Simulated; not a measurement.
**Geometry relaxation, with input and output: Al₁₇GaN₁₈ (part 3 of 3)**

The same run, continued: Al₁₇GaN₁₈ (defect cell, 36 atoms in the cell); DFT PBE, scalar-relativistic, plane waves, PAW, no spin polarisation; cutoff 420 eV, 2×2×2 k-mesh, Gaussian smearing of 0.02 eV. The structure derives from a Materials Project entry. It belongs to a series of runs on one base structure; here: Ga_Al, charge +0, atoms relaxed at the host's cell.

## Trajectory as extended XYZ, continued
```
36
Lattice="-4.6953 -2.7108 5.0180 4.6953 -2.7108 5.0180 0.0000 5.4217 5.0180" Properties=species:S:1:pos:R:3:forces:R:3 step=2 energy=-19880.15140
Ga    0.0000   -1.8072    7.5299    0.0000   0.0000   0.0118
Al   -1.5659    0.9082    7.5233   -0.0290  -0.0445  -0.0038
Al    3.1346   -1.8088    7.5233   -0.0241   0.0474  -0.0038
Al   -3.1346   -1.8088    7.5233    0.0241   0.0474  -0.0038
Al    1.5659    0.9082    7.5233    0.0290  -0.0445  -0.0038
Al    1.5687    0.9006   12.5413   -0.0531  -0.0028  -0.0038
Al    0.0000    3.6144    7.5212    0.0000   0.0000  -0.0010
Al    0.0000   -1.8072   12.5447    0.0000   0.0000  -0.0431
Al   -1.5687    0.9006   12.5413    0.0531  -0.0028  -0.0038
Al   -1.5701   -0.9007   10.0388    0.0307  -0.0177   0.0131
Al   -3.1302    1.8072   10.0319    0.0042   0.0024  -0.0172
Al    1.5701   -0.9007   10.0388   -0.0307  -0.0177   0.0131
Al    0.0000    1.8072    5.0138    0.0000  -0.0048  -0.0172
Al    0.0000    1.8055   10.0235    0.0000  -0.0003   0.0562
Al    0.0000   -3.6202   10.0388    0.0000   0.0354   0.0131
Al   -1.5666   -0.9027    5.0055   -0.0002   0.0001   0.0562
Al    3.1302    1.8072   10.0319   -0.0042   0.0024  -0.0172
Al    1.5666   -0.9027    5.0055    0.0002   0.0001   0.0562
N     0.0000   -1.8072    9.4726    0.0000   0.0000   0.4823
N    -1.5668    0.9029    9.4363    0.0097  -0.0064  -0.0221
N    -1.5649    0.9054    4.4183   -0.0104  -0.0051  -0.0221
N     1.5649    0.9054    4.4183    0.0104  -0.0051  -0.0221
N     1.5668    0.9029    9.4363   -0.0097  -0.0064  -0.0221
N    -3.1317   -1.8083    4.4183   -0.0008   0.0116  -0.0221
N     0.0000   -1.8072    4.4162    0.0000   0.0000  -0.0192
N     0.0000    3.6144    4.4217    0.0000   0.0000   0.0094
N     3.1317   -1.8083    4.4183    0.0008   0.0116  -0.0221
N    -1.5854   -0.8919    6.9173   -0.4195   0.2422  -0.1694
N    -3.1311    1.8067    6.9324    0.0461   0.0266   0.0038
N     1.5854   -0.8919    6.9173    0.4195   0.2422  -0.1694
N     0.0000    1.8083    1.9143    0.0000  -0.0533   0.0038
N     0.0000    1.8078    6.9276    0.0000  -0.0082   0.0180
N     0.0000   -3.6379    6.9173    0.0000  -0.4844  -0.1694
N    -1.5646   -0.9039    1.9096   -0.0071   0.0041   0.0180
N     3.1311    1.8067    6.9324   -0.0461   0.0266   0.0038
N     1.5646   -0.9039    1.9096    0.0071   0.0041   0.0180
36
Lattice="-4.6953 -2.7108 5.0180 4.6953 -2.7108 5.0180 0.0000 5.4217 5.0180" Properties=species:S:1:pos:R:3:forces:R:3 step=3 energy=-19880.17590
Ga    0.0000   -1.8072    7.5325    0.0000   0.0000  -0.0148
Al   -1.5674    0.9096    7.5236   -0.0160  -0.0226   0.0017
Al    3.1365   -1.8082    7.5236   -0.0116   0.0252   0.0017
Al   -3.1365   -1.8082    7.5236    0.0116   0.0252   0.0017
Al    1.5674    0.9096    7.5236    0.0160  -0.0226   0.0017
Al    1.5691    0.8986   12.5417   -0.0276  -0.0026   0.0017
Al    0.0000    3.6144    7.5197    0.0000   0.0000  -0.0089
Al    0.0000   -1.8072   12.5416    0.0000   0.0000  -0.0175
Al   -1.5691    0.8986   12.5417    0.0276  -0.0026   0.0017
Al   -1.5721   -0.8996   10.0442    0.0081  -0.0047   0.0049
Al   -3.1298    1.8074   10.0304   -0.0047  -0.0027  -0.0104
Al    1.5721   -0.8996   10.0442   -0.0081  -0.0047   0.0049
Al    0.0000    1.8068    5.0124    0.0000   0.0055  -0.0104
Al    0.0000    1.8036   10.0203    0.0000  -0.0049   0.0327
Al    0.0000   -3.6225   10.0442    0.0000   0.0094   0.0049
Al   -1.5682   -0.9018    5.0022   -0.0042   0.0024   0.0327
Al    3.1298    1.8074   10.0304    0.0047  -0.0027  -0.0104
Al    1.5682   -0.9018    5.0022    0.0042   0.0024   0.0327
N     0.0000   -1.8072    9.4978    0.0000   0.0000   0.0352
N    -1.5670    0.9016    9.4351    0.0053  -0.0016  -0.0162
N    -1.5659    0.9063    4.4171   -0.0041  -0.0038  -0.0162
N     1.5659    0.9063    4.4171    0.0041  -0.0038  -0.0162
N     1.5670    0.9016    9.4351   -0.0053  -0.0016  -0.0162
N    -3.1329   -1.8079    4.4171    0.0012   0.0054  -0.0162
N     0.0000   -1.8072    4.4149    0.0000   0.0000   0.0136
N     0.0000    3.6144    4.4201    0.0000   0.0000   0.0197
N     3.1329   -1.8079    4.4171   -0.0012   0.0054  -0.0162
N    -1.6027   -0.8819    6.9090   -0.0390   0.0225  -0.0149
N    -3.1290    1.8079    6.9351    0.0257   0.0149  -0.0001
N     1.6027   -0.8819    6.9090    0.0390   0.0225  -0.0149
N     0.0000    1.8059    1.9171    0.0000  -0.0297  -0.0001
N     0.0000    1.8068    6.9276    0.0000  -0.0006   0.0078
N     0.0000   -3.6578    6.9090    0.0000  -0.0450  -0.0149
N    -1.5654   -0.9034    1.9096   -0.0005   0.0003   0.0078
N     3.1290    1.8079    6.9351   -0.0257   0.0149  -0.0001
N     1.5654   -0.9034    1.9096    0.0005   0.0003   0.0078
36
Lattice="-4.6953 -2.7108 5.0180 4.6953 -2.7108 5.0180 0.0000 5.4217 5.0180" Properties=species:S:1:pos:R:3:forces:R:3 step=4 energy=-19880.17445 accepted=F
Ga    0.0000   -1.8072    7.5313    0.0000   0.0000   0.0052
Al   -1.5694    0.9062    7.5238    0.0590   0.0854   0.0068
Al    3.1345   -1.8048    7.5238    0.0444  -0.0938   0.0068
Al   -3.1345   -1.8048    7.5238   -0.0444  -0.0938   0.0068
Al    1.5694    0.9062    7.5238   -0.0590   0.0854   0.0068
Al    1.5652    0.8987   12.5418    0.1034   0.0084   0.0068
Al    0.0000    3.6144    7.5202    0.0000   0.0000   0.0152
Al    0.0000   -1.8072   12.5372    0.0000   0.0000   0.0447
Al   -1.5652    0.8987   12.5418   -0.1034   0.0084   0.0068
Al   -1.5712   -0.9001   10.0451   -0.0382   0.0220  -0.0123
Al   -3.1303    1.8072   10.0282    0.0051   0.0029   0.0399
Al    1.5712   -0.9001   10.0451    0.0382   0.0220  -0.0123
Al    0.0000    1.8073    5.0102    0.0000  -0.0059   0.0399
Al    0.0000    1.8019   10.0250    0.0000   0.0302  -0.0998
Al    0.0000   -3.6215   10.0451    0.0000  -0.0441  -0.0123
Al   -1.5697   -0.9010    5.0070    0.0262  -0.0151  -0.0998
Al    3.1303    1.8072   10.0282   -0.0051   0.0029   0.0399
Al    1.5697   -0.9010    5.0070   -0.0262  -0.0151  -0.0998
N     0.0000   -1.8072    9.4994    0.0000   0.0000  -0.0092
N    -1.5666    0.9011    9.4336    0.0025  -0.0172   0.0173
N    -1.5665    0.9062    4.4156   -0.0162   0.0065   0.0173
N     1.5665    0.9062    4.4156    0.0162   0.0065   0.0173
N     1.5666    0.9011    9.4336   -0.0025  -0.0172   0.0173
N    -3.1331   -1.8073    4.4156   -0.0137   0.0108   0.0173
N     0.0000   -1.8072    4.4183    0.0000   0.0000   0.0287
N     0.0000    3.6144    4.4200    0.0000   0.0000  -0.0493
N     3.1331   -1.8073    4.4156    0.0137   0.0108   0.0173
N    -1.6046   -0.8808    6.9082    0.0136  -0.0078   0.0231
N    -3.1268    1.8092    6.9349   -0.0379  -0.0219  -0.0008
N     1.6046   -0.8808    6.9082   -0.0136  -0.0078   0.0231
N     0.0000    1.8033    1.9168    0.0000   0.0437  -0.0008
N     0.0000    1.8062    6.9278    0.0000  -0.0343  -0.0099
N     0.0000   -3.6600    6.9082    0.0000   0.0157   0.0231
N    -1.5660   -0.9031    1.9098   -0.0297   0.0171  -0.0099
N     3.1268    1.8092    6.9349    0.0379  -0.0219  -0.0008
N     1.5660   -0.9031    1.9098    0.0297   0.0171  -0.0099
36
Lattice="-4.6953 -2.7108 5.0180 4.6953 -2.7108 5.0180 0.0000 5.4217 5.0180" Properties=species:S:1:pos:R:3:forces:R:3 step=5 energy=-19880.17636
Ga    0.0000   -1.8072    7.5313    0.0000   0.0000  -0.0021
Al   -1.5678    0.9091    7.5238   -0.0009  -0.0004   0.0009
Al    3.1363   -1.8076    7.5238    0.0001   0.0010   0.0009
Al   -3.1363   -1.8076    7.5238   -0.0001   0.0010   0.0009
Al    1.5678    0.9091    7.5238    0.0009  -0.0004   0.0009
Al    1.5685    0.8985   12.5419   -0.0008  -0.0006   0.0009
Al    0.0000    3.6144    7.5203    0.0000   0.0000  -0.0003
Al    0.0000   -1.8072   12.5401    0.0000   0.0000  -0.0017
Al   -1.5685    0.8985   12.5419    0.0008  -0.0006   0.0009
Al   -1.5721   -0.8996   10.0446    0.0016  -0.0009  -0.0022
Al   -3.1300    1.8074   10.0298    0.0001   0.0001   0.0001
Al    1.5721   -0.8996   10.0446   -0.0016  -0.0009  -0.0022
Al    0.0000    1.8069    5.0118    0.0000  -0.0001   0.0001
Al    0.0000    1.8029   10.0215    0.0000  -0.0015  -0.0004
Al    0.0000   -3.6225   10.0446    0.0000   0.0019  -0.0022
Al   -1.5688   -0.9015    5.0035   -0.0013   0.0007  -0.0004
Al    3.1300    1.8074   10.0298   -0.0001   0.0001   0.0001
Al    1.5688   -0.9015    5.0035    0.0013   0.0007  -0.0004
N     0.0000   -1.8072    9.4991    0.0000   0.0000   0.0054
N    -1.5668    0.9012    9.4343    0.0001   0.0022   0.0006
N    -1.5664    0.9063    4.4162    0.0019  -0.0012   0.0006
N     1.5664    0.9063    4.4162   -0.0019  -0.0012   0.0006
N     1.5668    0.9012    9.4343   -0.0001   0.0022   0.0006
N    -3.1331   -1.8075    4.4162    0.0020  -0.0010   0.0006
N     0.0000   -1.8072    4.4174    0.0000   0.0000  -0.0051
N     0.0000    3.6144    4.4201    0.0000   0.0000  -0.0002
N     3.1331   -1.8075    4.4162   -0.0020  -0.0010   0.0006
N    -1.6047   -0.8808    6.9084    0.0009  -0.0005   0.0014
N    -3.1278    1.8086    6.9351    0.0000   0.0000  -0.0006
N     1.6047   -0.8808    6.9084   -0.0009  -0.0005   0.0014
N     0.0000    1.8045    1.9171    0.0000   0.0000  -0.0006
N     0.0000    1.8064    6.9278    0.0000   0.0005   0.0001
N     0.0000   -3.6602    6.9084    0.0000   0.0010   0.0014
N    -1.5658   -0.9032    1.9098    0.0005  -0.0003   0.0001
N     3.1278    1.8086    6.9351    0.0000   0.0000  -0.0006
N     1.5658   -0.9032    1.9098   -0.0005  -0.0003   0.0001
```

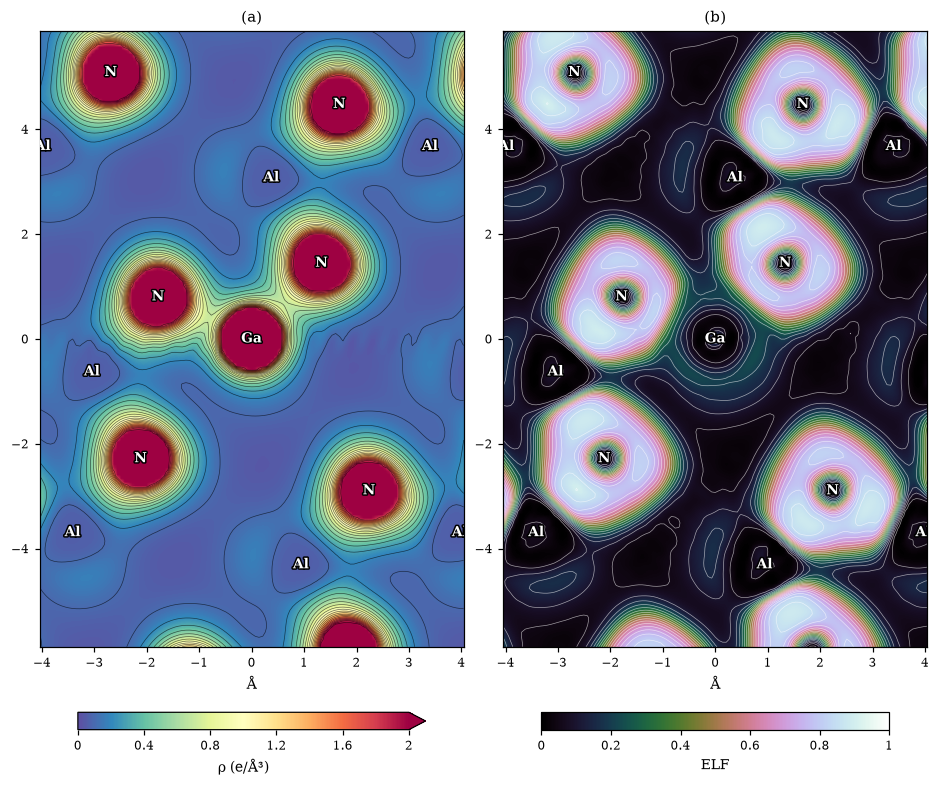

(a) valence electron density; (b) ELF on the (11̄0) plane of the calculation cell. Atoms in the plane: Ga, Al and N. Al–N (1.92 Å): ρ at the midpoint is about 0.66 e/Å³; the ELF peaks at about 0.90 between the atoms, which marks a shared but strongly polarised pair. Ga–N (1.97 Å): the density is about 0.71 e/Å³ at the midpoint; the ELF is about 0.45 at the midpoint. Away from the nuclei the density in this plane falls to 0.03 e/Å³ at its lowest. The plotted fields are those of the smooth pseudo-waves, so they aren't physical inside the PAW spheres.

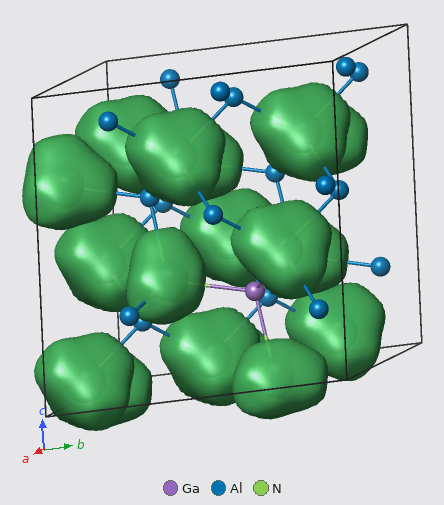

Isosurface of the electron localisation function at 0.7 (green), seen slightly off an axis. Only the valence region is drawn (cores and ρ < 0.01 e/Å³ removed). Sticks mark near contacts. The outline is the calculation cell. Profiles from the grid: Al–N (1.89 Å): the ELF peaks at about 0.90 between the atoms, which marks a shared but strongly polarised pair. Ga–N (1.95 Å): the ELF is about 0.45 at the midpoint.

## Summary

```csv
quantity,value
outcome,converged
electrons treated,154
free energy,−19880.1764 eV
Fermi energy,9.477 eV
gap on the k-point mesh,5.08 eV
final volume,383.22 Å³
largest force (length of the vector) at the end,0.005 eV/Å
wall time,12 s (CPU time 84 s)
peak memory,0.77 GiB
```

Hardware used: 8 threads of Arm Neoverse V1. The machine was shared, and the program was a development build.
